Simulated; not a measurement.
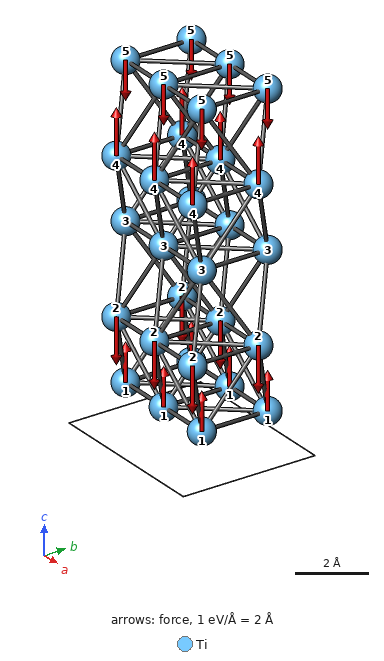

Starting geometry of a slab of composition Ti (cut from the P6_3/mmc phase) with the computed forces as red arrows. The picture is a ball-and-stick view of the 3 × 2 repeat of the cell, outlined in the plane, without the vacuum, seen slightly off an axis.

Case: (0 0 1) slab, atoms relaxed. The slab is the (0 0 1) face of Ti.

These are results of DFT PBEsol, scalar-relativistic, plane waves, PAW, not measurements.

Input
```yaml
crystal:
  lattice:
    - [2.9004352004, 0.0, 0.0]
    - [-1.4502176002, 2.5118505656, 0.0]
    - [0.0, 0.0, 24.1819808938]
  atoms:
    - { symbol: Ti, position: [0.3333333333, 0.6666666667, 0.310148289] }
    - { symbol: Ti, position: [0.6666666667, 0.3333333333, 0.4050741445] }
    - { symbol: Ti, position: [0.3333333333, 0.6666666667, 0.5] }
    - { symbol: Ti, position: [0.6666666667, 0.3333333333, 0.5949258555] }
    - { symbol: Ti, position: [0.3333333333, 0.6666666667, 0.689851711] }
basis:
  ecutwfc: 420
kpoints:
  mp_grid: { grid: [12, 12, 1] }
hamiltonian:
  xc: pbesol
scf:
  occupations: { method: gaussian, width: 0.1 }
output:
  forces: true
  eigenvalues: true
  write_density: true
  write_potential: true
  elf: true
  volumetric_format: npy
relax:
  adjacent_minimum: "off"
  f_tol: 0.02
  max_steps: 60
efield:
  axis: 3
  dipole_correction: true
  ramp_width: 0.04
```

Run as
```bash
dft run input.yaml --threads 1 --pin off --max-ram 2560MiB --backend cpu --events-out ev --progress --plain --runs-dir out
```

Is this structure relaxed? If not, where do the atoms go?

It isn't relaxed: the largest force vector, on Ti atoms, is 0.70 eV/Å. The atoms end up moving mostly along the starting forces (cosine between the two patterns 0.91). The largest moves relative to the layer's centre, 0.11 Å, are those of Ti1 and Ti5. Ti5 goes along the normal (−c). The cell stays as it was. Among the contacts that change: Ti1–Ti2 2.841 → 2.714 Å, Ti2–Ti3 2.841 → 2.884 Å. Over 2 accepted moves (3 points after the start) the energy falls by 0.115 eV per cell of the calculation. The largest force component goes from 0.7 to 0.018 eV/Å. 1 step only repeated the SCF at the same geometry. The run took 25 s on 1 thread of Intel(R) Xeon(R) 6975P-C (Granite Rapids), on a shared host, peak memory 0.47 GiB.
